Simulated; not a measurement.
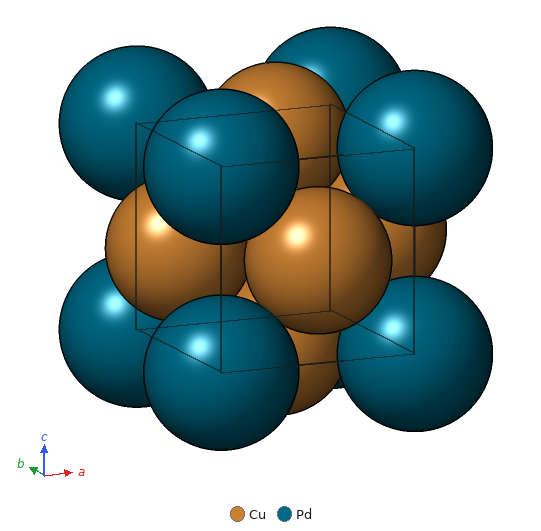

Space-filling model, viewed slightly off an axis. Thin lines show the conventional unit cell, with boundary atoms drawn in all their periodic places.

The box has a = 3.747 Å, b = 3.747 Å, c = 3.747 Å, α = 90.00°, β = 90.00°, γ = 90.00°.

The composition is Cu3Pd.

Question: Name the space group.

Answer: Pm-3m (No. 221), with Cu on 3c and Pd on 1a.

Question: Identify the structure type.

Answer: Cu₃Au (L1₂) type.

The model was built from a structure as deposited in the Crystallography Open Database. The cell was then strained or its atoms displaced on purpose. A calculation with the program used it as input.

Cost: the PBE single point behind this (4 atoms in its input) needed 10 s on one thread (processor not recorded). The program was a development build.
